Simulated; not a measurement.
## Electronic structure of TiAl3 in real space

Input file:

```
crystal:
  lattice:
    - [-3.9479576782, 0.0, 0.0]
    - [0.0, 3.9479576782, 3.9479576782]
    - [0.0, 3.9479576782, -3.9479576782]
  atoms:
    - { symbol: Ti, position: [0.0, -0.01357664, -0.01357664] }
    - { symbol: Ti, position: [0.0, 0.51357664, 0.51357664] }
    - { symbol: Al, position: [0.5, 0.745364692, 0.754635308] }
    - { symbol: Al, position: [0.5, 0.254635308, 0.245364692] }
    - { symbol: Al, position: [0.5, 0.745364692, 0.245364692] }
    - { symbol: Al, position: [0.5, 0.254635308, 0.754635308] }
    - { symbol: Al, position: [1.0, 0.4908019765, 0.0091980235] }
    - { symbol: Al, position: [1.0, 0.0091980235, 0.4908019765] }
basis:
  ecutwfc: 520.0
kpoints:
  mp_grid: { grid: [10, 8, 8] }
hamiltonian:
  xc: pbesol
  pseudopotentials: { kind: paw, paw: { folder: soft_1 } }
scf:
  occupations: { method: gaussian, width: 0.15 }
output:
  forces: true
  stress: true
  eigenvalues: true
  write_density: true
  write_potential: true
  elf: true
  volumetric_format: npy
```

Run with:

```sh
dft run input.yaml --threads 4 --pin off --max-ram 8192MiB --backend cpu --events-out ev --progress --plain --runs-dir out
```

Below, planes, directions and counts refer to the conventional cell (a = 3.95 Å, b = 7.90 Å, c = 7.90 Å, α = 90.00°, β = 90.00°, γ = 90.00°).

Space group Amm2; a cell that goes back to a database of computed crystals (as listed there, or changed since), not necessarily the ambient phase; not relaxed (largest force 0.6 eV/Å); computed without spin polarisation; PAW files of the earlier set (soft_1).

Method: DFT PBEsol, scalar-relativistic, plane waves, PAW.

The density is the valence pseudo-density of a PAW calculation; it isn't the true density close to the nuclei.

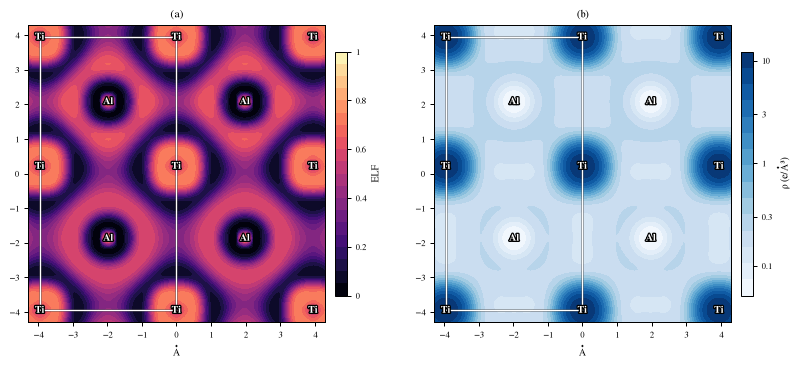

Figure 1. (a) electron localisation function; (b) valence pseudo-density on the (001) plane of the conventional cell.

Question: What do the fields say about this system?

Answer:
- Atoms in the plane: Ti and Al.
- Ti–Al (2.72 Å): ρ at the midpoint is about 0.23 e/Å³; the ELF is about 0.35 at the midpoint.
- Ti–Al (2.87 Å): ρ is about 0.2 e/Å³ halfway; the ELF is about 0.35 at the midpoint.
- Between the atoms the lowest density in this plane is 0.14 e/Å³.
- The features right at Ti lie inside the PAW spheres, where the map follows smoothed inner orbitals and isn't to be read closely.

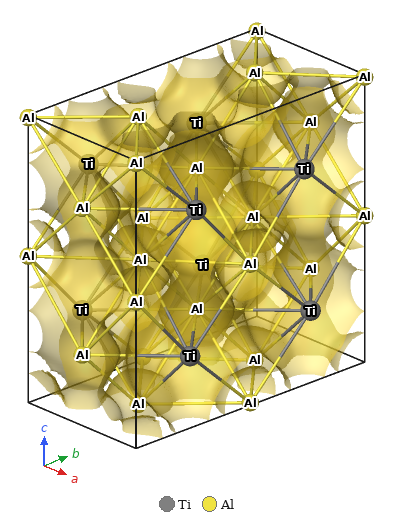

Figure 2. Isosurface of the electron localisation function at 0.55 (yellow), seen at an oblique angle. Core shells and regions of very low density are left out. Sticks mark near contacts.

Question: Where are the electrons localised?

Answer: The surface consists of one network that runs through the whole crystal, counted in one cell of 16 atoms. Any copies at cell faces, edges or corners count once.


Al–Al (2.72 Å): the ELF peaks at about 0.70 between the atoms.

Question: Does the calculation give a band gap?

Answer: It is metallic or semimetallic at this level of theory: no gap opens.

Timing: the PBEsol single point behind this (8 atoms in its input) took 21 s of wall time on 4 threads of Arm Neoverse V1, with a peak memory of 0.77 GiB. The host was shared, so the time is rough. The program was a development build.
